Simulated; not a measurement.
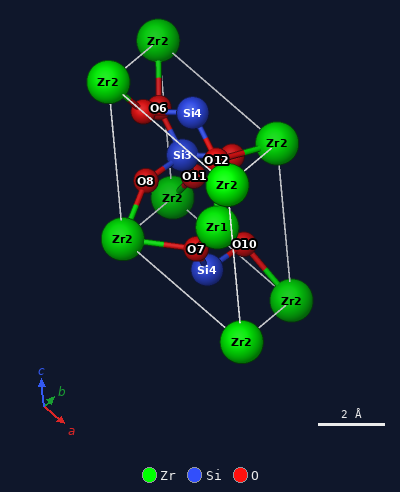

*The structure (ball-and-stick view of the cell of the calculation, seen slightly off an axis; atoms are numbered from 1 in the order of the input).*

**Band-structure calculation of ZrSiO4**

System: ZrSiO4 (12 atoms in the cell).
Method: DFT, r2SCAN, plane waves, PAW, no spin polarisation.

The structure derives from an entry of the Crystallography Open Database. The geometry comes from this level: r2SCAN. Figures and captions count atoms from 1; the log counts them from 0 in places.

**Input file**
```yaml
crystal:
  lattice:
    - [-3.3117828759, 3.3117828759, 2.994283887]
    - [3.3117828759, -3.3117828759, 2.994283887]
    - [3.3117828759, 3.3117828759, -2.994283887]
  atoms:
    - { symbol: Zr, position: [0.75, 0.25, 0.5] }
    - { symbol: Zr, position: [0.0, 0.0, 0.0] }
    - { symbol: Si, position: [0.25, 0.75, 0.5] }
    - { symbol: Si, position: [0.5, 0.5, 0.0] }
    - { symbol: O, position: [0.136876766, 0.3209057099, 0.8159710561] }
    - { symbol: O, position: [0.0709057099, 0.7549346539, 0.6840289439] }
    - { symbol: O, position: [0.5049346539, 0.3209057099, 0.1840289439] }
    - { symbol: O, position: [0.0709057099, 0.386876766, 0.3159710561] }
    - { symbol: O, position: [0.613123234, 0.9290942901, 0.6840289439] }
    - { symbol: O, position: [0.6790942901, 0.863123234, 0.1840289439] }
    - { symbol: O, position: [0.2450653461, 0.9290942901, 0.3159710561] }
    - { symbol: O, position: [0.6790942901, 0.4950653461, 0.8159710561] }
kpoints:
  mp_grid: { grid: [6, 6, 6] }
  band_path:
    path:
      - [0.0, 0.0, 0.0]
      - [0.0, 0.0, 0.5]
      - [-0.5, 0.5, 0.5]
      - [0.4543629875, 0.4543629875, -0.4543629875]
      - [-0.4543629875, 0.5456370125, 0.4543629875]
      - [0.25, 0.25, 0.25]
      - [0.0, 0.5, 0.0]
      - [0.052083, 0.052083, -0.052083]
      - [0.177083, 0.34375, 0.239583]
    npoints: 1
hamiltonian:
  xc: r2scan
scf:
  occupations: { method: fixed }
  n_extra_bands: 7
output:
  forces: true
  stress: true
  eigenvalues: true
  write_density: true
  write_potential: true
  elf: true
  volumetric_format: npy
```

Run on 4 threads of Arm Neoverse V1, 24 GiB of memory available, shared host.

Command:
```bash
dft run input.yaml --threads 4 --pin off --max-ram 7372MiB --backend cpu --events-out ev --progress --plain --runs-dir out
```

**Log**
```
scf.n_extra_bands = 7 over 40 filled bands (N_el = 80.0): the run solves 47 bands
Engine: dft, aarch64-unknown-linux-gnu
Pseudopotentials: kind: paw
Pseudopotential: Zr, paw, valence charge 12, recommended cutoff 500 eV (meta_gga), Zr.paw
Pseudopotential: Si, paw, valence charge 4, recommended cutoff 500 eV (meta_gga), Si.paw
Pseudopotential: O, paw, valence charge 6, recommended cutoff 500 eV (meta_gga), O.paw
Functional definition: r2SCAN
  parameter k0 = 0.174
  parameter k1 = 0.065
  parameter a1 = 4.9479
  exchange = r2scan_x(k0 = k0, k1 = k1, a1 = a1)
  correlation = r2scan_c
Crystal: 12 atoms, lattice volume = 131.364 Å³
Basis set: ecut = 500 eV, 3291 PW (Γ), exchange–correlation on 180×180×180 points (64 copies of the dense FFT grid, shifted against one another)
Bands: 47, of which v1, the nominal top of the filled ones, is band 40 counted from 1 (39 counted from 0)
Symmetry: 16 space group operations
Space group: I41/amd (ITA 141), of the structure as read, at distance tolerance 5.1e-5 Å
k-points: 30 of 216
Non-local potential: Zr, projectors of the file, l = 0: 3, l = 1: 2, l = 2: 2, l = 3: 2
Non-local potential: Si, projectors of the file, l = 0: 2, l = 1: 2, l = 2: 2
Non-local potential: O, projectors of the file, l = 0: 2, l = 1: 2, l = 2: 1
PAW form: soft (Blöchl's): semilocal exchange-correlation on the pseudo side does not see the compensation charge
PAW frozen core: Zr, regenerated for the run's functional (the file was generated under x = pbe(κ = 0.804, μ = 0.2195149727645171), c = pbe(β = 0.06672455060314922))
PAW frozen core: Si, regenerated for the run's functional (the file was generated under x = pbe(κ = 0.804, μ = 0.2195149727645171), c = pbe(β = 0.06672455060314922))
PAW frozen core: O, regenerated for the run's functional (the file was generated under x = pbe(κ = 0.804, μ = 0.2195149727645171), c = pbe(β = 0.06672455060314922))
PAW one-centre angular grid: Zr, 590 points (default); XC on 160 Gauss nodes
PAW one-centre angular grid: Si, 302 points (default); XC on 160 Gauss nodes
PAW one-centre angular grid: O, 302 points (default); XC on 160 Gauss nodes
Initial density: superposition of atomic densities (neutral atoms: chi_scale 0, normalization atom), corrected by the library's trained network
Initial wavefunctions: pseudopotential atomic-orbital guess
Functional: x = r2scan, c = r2scan; τ floored in thin density (d = 2e-4 eV/Å³)
SCF iter   1: F=—  HF=-14236.851841 eV  |F-HF|=—  |Δ(HF+E_count)|=         —  Δρ=1.15e-2  dr2=2.06e-1  dr2_τ=9.13e-1  ethr=1.77e-3  ⟨swp⟩=5.0  Hψ=5218  notcnv=0  defer=134
preconditioner: auto → Resta (q_TF=auto, 2.512 Å⁻¹)  ε∞=4.0  [insulator: Δε(μ)=5.549 eV  Ē_g=16.422 eV  n_scr=42 (ndim 8)  ℏωp=28.2 eV  f_vac=0.007  ε∞_Penn≈4.0]
SCF iter   2: F=—  HF=-14237.133736 eV  |F-HF|=—  |Δ(HF+E_count)|=   2.82e-1  Δρ=5.98e-3  dr2=2.76e-2  dr2_τ=6.19e-3  ethr=2.58e-4  ⟨swp⟩=2.5  Hψ=2691  notcnv=0  defer=143
SCF iter   3: F=—  HF=-14237.132383 eV  |F-HF|=—  |Δ(HF+E_count)|=   1.35e-3  Δρ=2.07e-3  dr2=3.45e-3  dr2_τ=4.15e-4  ethr=3.46e-5  ⟨swp⟩=3.7  Hψ=2581  notcnv=0  defer=150
SCF iter   4: F=—  HF=-14237.132346 eV  |F-HF|=—  |Δ(HF+E_count)|=   3.70e-5  Δρ=2.90e-4  dr2=8.12e-5  dr2_τ=1.55e-5  ethr=4.31e-6  ⟨swp⟩=2.0  Hψ=2199  notcnv=0  defer=150
SCF iter   5: F=—  HF=-14237.132520 eV  |F-HF|=—  |Δ(HF+E_count)|=   1.74e-4  Δρ=6.50e-5  dr2=5.48e-6  dr2_τ=4.71e-7  ethr=1.02e-7  ⟨swp⟩=2.0  Hψ=2306  notcnv=0  defer=146
SCF iter   6: F=—  HF=-14237.132522 eV  |F-HF|=—  |Δ(HF+E_count)|=   1.74e-6  Δρ=1.88e-5  dr2=4.60e-7  dr2_τ=2.96e-8  ethr=6.85e-9  ⟨swp⟩=2.0  Hψ=2443  notcnv=0  defer=147
SCF iter   7: F=-14237.132522 eV  HF=-14237.132522 eV  |F-HF|=3.66e-9  |Δ(HF+E_count)|=   3.09e-8  Δρ=3.83e-6  dr2=1.72e-8  dr2_τ=1.80e-9  ethr=1.25e-10  ⟨swp⟩=16.6  Hψ=11218  notcnv=0
SCF 1 converged in 7 iterations: F = -14237.132522 eV  dr2 = 1.72e-8
  greatest PAW one-centre occupation: 0.990 electrons in one spin orbital (limit 2), on the Zr atom at site 1 (counted from 0), in its partial waves of l = 1
```

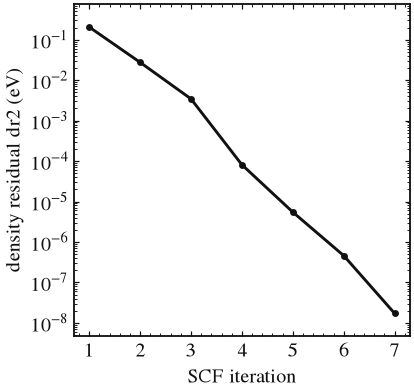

*Convergence of the self-consistent field: density residual dr2 against the SCF iteration.*

The residual falls at every step.

```
NSCF: frozen V_eff on 9 k-points
SCF converged after 7 iterations
Free energy (F): -14237.132522 eV
Harris-Foulkes:  -14237.132522 eV  (|F-HF|=3.66e-9)
Internal energy: -14237.132522 eV  (E = F + TS)
E sigma→0 (E₀):  -14237.132522 eV
Fermi energy:    7.625034 eV
--- Per-component energies (eV) ---
  E_band       = -334.908230
  E_kinetic    = 2187.047692
  E_local      = -4306.647377  (includes V_loc(G=0)·N_el)
  E_nonlocal   = 574.909219
  E_hartree    = 1485.759006
  E_xc         = -1012.254855
  E_vxc        = -1382.743149  (∫ρ·V_xc dr)
  E_paw        = -8261.983785  (= ΣΔE_a)
  E_vpaw       = -463.480550  (= ΣTr[D̂ρ^β])
  E_aug_tail   = 0.008444  (compensation charges beyond the density's cutoff)
  E_vtau       = 84.480951  (kinetic-family band-sum trace: ∫τ·v_τ [+ j·A + Jᵃ·Aᵃ] dr)
  E_ewald      = -4903.232990
  E_core_change = -0.737877  (= ΣΔE_core)
  E_smearing   = -0.000000  (= −TS)
  E_closure    = 0.000000  (closes the sum)
  Σ components = -14237.132522   (vs F -14237.132522, Δ=0.00e0)
--- Forces (eV/Å), atoms counted from 1 ---
  atom   1  Zr    -0.00000000     0.00000000     0.00000000
  atom   2  Zr     0.00000000    -0.00000000     0.00000000
  atom   3  Si     0.00000000     0.00000000     0.00000000
  atom   4  Si     0.00000000     0.00000000     0.00000000
  atom   5  O      0.00000000    -0.00006474     0.00001483
  atom   6  O      0.00006474     0.00000000     0.00001483
  atom   7  O     -0.00000000     0.00006474     0.00001483
  atom   8  O     -0.00006474     0.00000000     0.00001483
  atom   9  O      0.00000000     0.00006474    -0.00001483
  atom  10  O      0.00006474    -0.00000000    -0.00001483
  atom  11  O      0.00000000    -0.00006474    -0.00001483
  atom  12  O     -0.00006474     0.00000000    -0.00001483
  max |Σ_I F_I| component: 7.10e-18 eV/Å
--- Stress (GPa, compression-positive) ---
        0.012230       0.000000      -0.000000
        0.000000       0.012230       0.000000
        0.000000      -0.000000       0.013527
  P = ⅓ Tr σ = 0.0127 GPa (0.127 kbar)
--- Band table (eV; the first three rows and the last of 30) ---
  k-point 0: bands = ["-41.4915", "-41.4629", "-19.0492", "-19.0492", "-18.9329", "-18.8717", "-18.7506", "-18.7506", "-12.3326", "-11.4695", "-10.6079", "-10.4008", "-10.0611", "-10.0611", "-9.8594", "-9.8594", "0.1642", "1.7143", "1.8267", "2.3596", "2.3596", "2.9679", "3.5531", "3.5679", "4.4962", "4.5088", "4.5088", "4.6708", "5.1631", "5.1631", "6.0276", "6.0276", "6.7981", "6.7981", "6.8138", "6.9622", "7.0488", "7.0661", "7.0661", "7.6250", "13.0854", "13.4441", "13.5517", "13.5517", "14.4640", "14.5914", "14.8301"]
  k-point 1: bands = ["-41.4896", "-41.4648", "-19.0624", "-19.0324", "-18.9106", "-18.8954", "-18.7745", "-18.7356", "-12.2302", "-11.4649", "-10.5594", "-10.3835", "-10.1167", "-10.0902", "-9.9616", "-9.9112", "0.3684", "1.8440", "1.9982", "2.3322", "2.3391", "3.2255", "3.6920", "3.7633", "3.9088", "4.1387", "4.6844", "4.9680", "5.0566", "5.0575", "5.9960", "6.1069", "6.7132", "6.7259", "6.7828", "6.8013", "6.8356", "6.9293", "7.0606", "7.5084", "13.0212", "13.2858", "13.5478", "13.5500", "14.5065", "14.6488", "14.6971"]
  k-point 2: bands = ["-41.4843", "-41.4700", "-19.0658", "-18.9844", "-18.9795", "-18.8364", "-18.8257", "-18.7320", "-11.9644", "-11.4934", "-10.4255", "-10.3327", "-10.2367", "-10.1783", "-10.1643", "-10.0513", "0.9066", "1.9633", "2.4312", "2.4565", "2.4635", "3.3429", "3.5165", "3.5603", "4.0232", "4.1367", "4.4730", "4.6884", "5.1092", "5.4150", "5.6277", "6.2167", "6.3304", "6.3443", "6.5485", "6.6878", "6.7386", "6.8255", "6.9921", "7.2324", "12.9388", "13.0337", "13.6308", "13.6500", "14.2574", "14.3092", "15.0515"]
  k-point 29: bands = ["-41.4772", "-41.4772", "-19.0702", "-19.0702", "-18.9054", "-18.9054", "-18.7341", "-18.7341", "-11.8704", "-11.8704", "-10.5504", "-10.5504", "-9.9722", "-9.9722", "-9.9567", "-9.9567", "0.7192", "0.7192", "2.6090", "2.6090", "2.8460", "2.8460", "3.9899", "3.9899", "4.5055", "4.5055", "4.7326", "4.7326", "5.7513", "5.7513", "5.8616", "5.8616", "6.0866", "6.0866", "6.2402", "6.2402", "6.4997", "6.4997", "6.8440", "6.8440", "13.5860", "13.5860", "13.9735", "13.9735", "14.0822", "14.0822", "14.8437"]
```

**File rho_z.tsv**
```
# z_ang	rho[e/angstrom^3]
# format = dft-planar-average/11
# lattice	-3.311782876	3.311782876	2.994283887
# lattice	3.311782876	-3.311782876	2.994283887
# lattice	3.311782876	3.311782876	-2.994283887
# sites	12
# site	40	0.000000000	3.311782876	1.497141943
# site	40	0.000000000	0.000000000	0.000000000
# site	14	3.311782876	0.000000000	1.497141943
# site	14	0.000000000	0.000000000	2.994283887
# site	8	3.311782876	2.092855066	-1.072518294
# site	8	4.530710686	0.000000000	0.424623649
# site	8	0.000000000	1.218927810	1.921765593
# site	8	2.092855066	-0.000000000	0.424623649
# site	8	3.311782876	1.218927810	2.569660238
# site	8	1.218927810	0.000000000	4.066802181
# site	8	3.311782876	-1.218927810	2.569660238
# site	8	2.092855066	3.311782876	1.072518294
0.000000	4.396799e-1
0.123531	4.465913e-1
0.247063	4.659639e-1
0.370594	4.965265e-1
0.494126	5.378955e-1
0.617657	5.867894e-1
0.741189	6.366031e-1
0.864720	6.801861e-1
0.988252	7.136702e-1
1.111783	7.382917e-1
1.235315	7.557907e-1
1.358846	7.643020e-1
1.482378	7.613754e-1
1.605909	7.479692e-1
1.729441	7.269102e-1
1.852972	6.982077e-1
1.976503	6.595410e-1
2.100035	6.120550e-1
2.223566	5.617642e-1
2.347098	5.159653e-1
2.470629	4.798471e-1
2.594161	4.548495e-1
2.717692	4.414393e-1
2.841224	4.414393e-1
2.964755	4.548495e-1
3.088287	4.798471e-1
3.211818	5.159653e-1
3.335350	5.617642e-1
3.458881	6.120550e-1
3.582413	6.595410e-1
3.705944	6.982077e-1
3.829475	7.269102e-1
3.953007	7.479692e-1
4.076538	7.613754e-1
4.200070	7.643020e-1
4.323601	7.557907e-1
4.447133	7.382917e-1
4.570664	7.136702e-1
4.694196	6.801861e-1
4.817727	6.366031e-1
4.941259	5.867894e-1
5.064790	5.378955e-1
5.188322	4.965265e-1
5.311853	4.659639e-1
5.435385	4.465913e-1
```

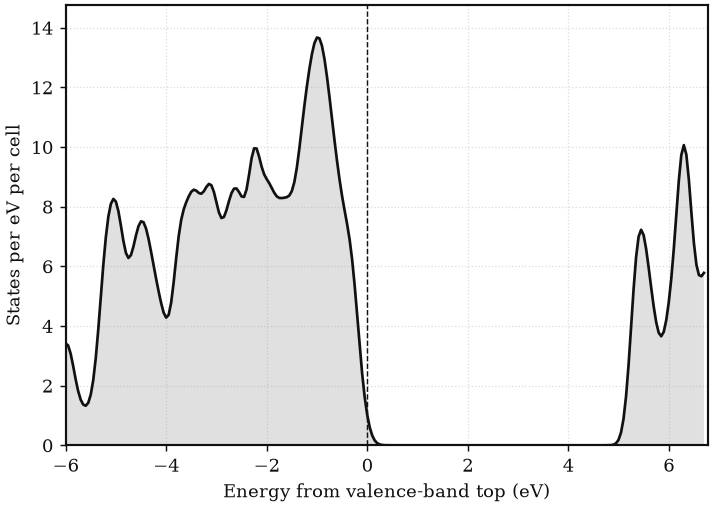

*Density of states (the curve is built from the levels of the k mesh with Gaussians 0.3 eV wide, which also blur the band edges), with energies from the valence-band top.*

There is a gap of 5.25 eV on the k-point mesh. Small ripples come from the finite k-point mesh.

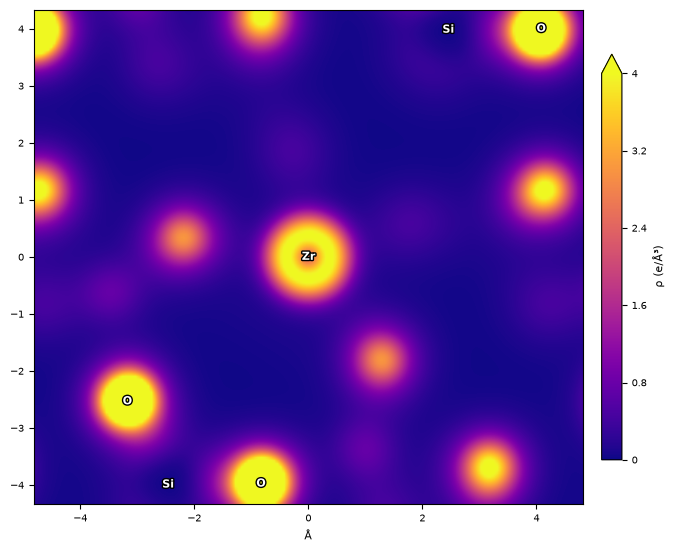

*Valence electron density on the (111) plane of the conventional cell.*

Atoms in the plane: Zr, Si and O. Si–O (1.62 Å): the density is about 1.3 e/Å³ at the midpoint. Away from the nuclei the density in this plane falls to 0.03 e/Å³ at its lowest. The plotted fields are those of the smooth pseudo-waves, so they aren't physical inside the PAW spheres.

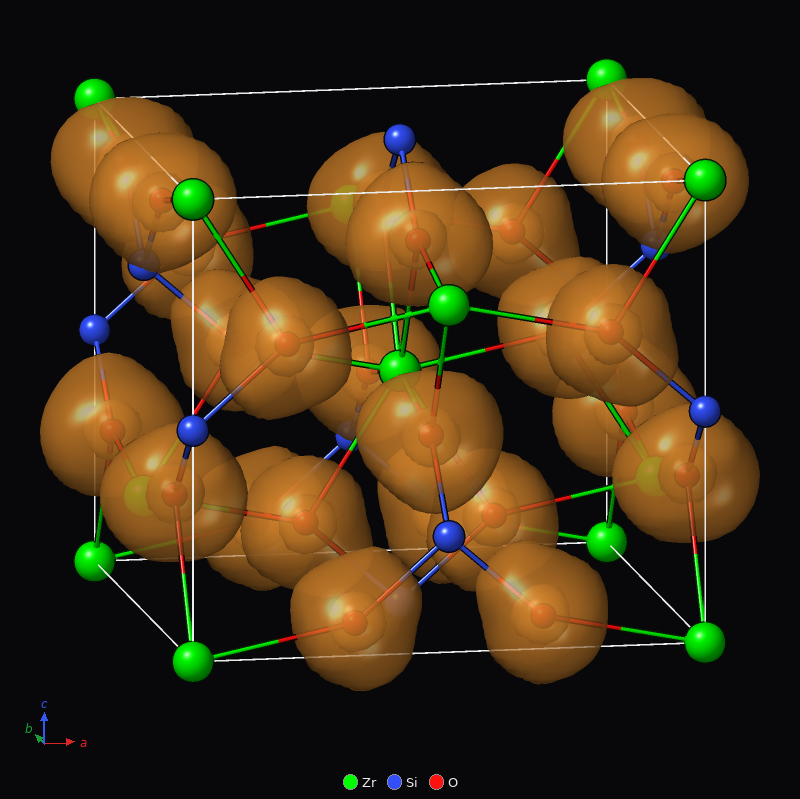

*Isosurface of the electron localisation function at 0.7 (orange), seen slightly off an axis. Core shells and regions of very low density are left out. Sticks mark near contacts. The outline is the cell set on symmetry axes.*

Values along some short contacts: Si–O (1.62 Å): the ELF peaks at about 0.85 between the atoms (a shared but strongly polarised pair). Zr–O (2.14 Å): the ELF peaks at about 0.85 in the valence shell of O, 0.6 Å from its nucleus, and drops to about 0.20 between the two atoms.

**Results in brief**

```tsv
quantity	value
outcome	converged
space group (tolerance 0.01 Å)	I4₁/amd (141)
electrons treated	80
free energy	−14237.1325 eV
Fermi energy	7.625 eV
gap on the k-point mesh	5.25 eV
pressure	0.01 GPa
largest force (length of the vector)	under 0.001 eV/Å
wall time	9.6 s (CPU time 37 s)
peak memory	0.98 GiB
```
